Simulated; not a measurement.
Si4O (slab)

Input

```
crystal:
  lattice:
    - [3.8333442603, 0.0, 0.0]
    - [0.0, 3.8333442603, 0.0]
    - [0.0, 0.0, 21.2034818054]
  atoms:
    - { symbol: Si, position: [0.0, 0.5, 0.1886482624] }
    - { symbol: Si, position: [0.0, 0.0, 0.2525666261] }
    - { symbol: Si, position: [0.5, 0.0, 0.3191936744] }
    - { symbol: Si, position: [0.5, 0.5, 0.3821769405] }
    - { symbol: O, position: [0.625, 0.875, 0.4859334849], spin: 2.0 }
basis:
  ecutwfc: 420
kpoints:
  mp_grid: { grid: [7, 7, 1] }
hamiltonian:
  xc: pbe
  pseudopotentials: { kind: paw, paw: { folder: soft_1 } }
  dispersion: d3bj
scf:
  occupations: { method: gaussian, width: 0.05 }
output:
  forces: true
  eigenvalues: true
  populations: true
  write_density: true
  write_potential: true
  elf: true
  volumetric_format: npy
magnetization:
  spin_polarized: true
efield:
  axis: 3
  dipole_correction: true
  ramp_width: 0.04
```

Run with:

```sh
dft run input.yaml --threads 1 --pin off --max-ram 3072MiB --backend cpu --events-out ev --progress --plain --runs-dir out
```

A point of a scan over the structure, not its minimum; not relaxed (largest force 1.9 eV/Å); PAW files of the earlier set (soft_1); spin-polarised.

Theory: DFT PBE+D3(BJ), scalar-relativistic, plane waves, PAW.

> What can the converged valence pseudo-density, electron localisation function and spin density tell about the bonding?

Si–Si (2.34 Å): ρ is about 0.58 e/Å³ halfway; the ELF peaks at about 0.95 between the atoms.
The largest spin moments sit on O: +1.3 μB in one cell of 5 atoms, with smaller moments on other sites: Si (up to −0.06 μB): a single local moment. The cell of the calculation (5 atoms) carries 1.2 μB of net spin moment.

> Does the calculation give a band gap?

It is gapless in this calculation (a metal or semimetal).

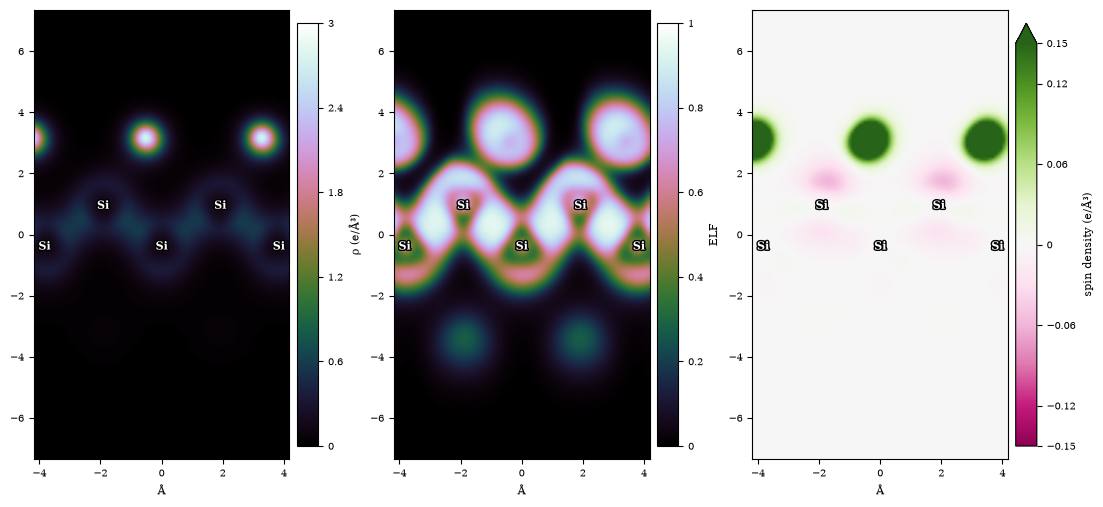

Computed valence pseudo-density, electron localisation function and spin density on the (100) plane of the calculation cell, a cut from vacuum to vacuum, in this order. Atoms just off the plane (O, 0.5 Å away) can leave unmarked features too.

Core electrons are frozen (PAW), and the valence fields are smoothed inside the atomic spheres.

Timing: the PBE+D3(BJ) single point behind this (5 atoms in its input) took 2.2 min (wall time) on one thread of Arm Neoverse N1, with a peak memory of 0.55 GiB. The host was shared, so the time is rough. The program was a development build.
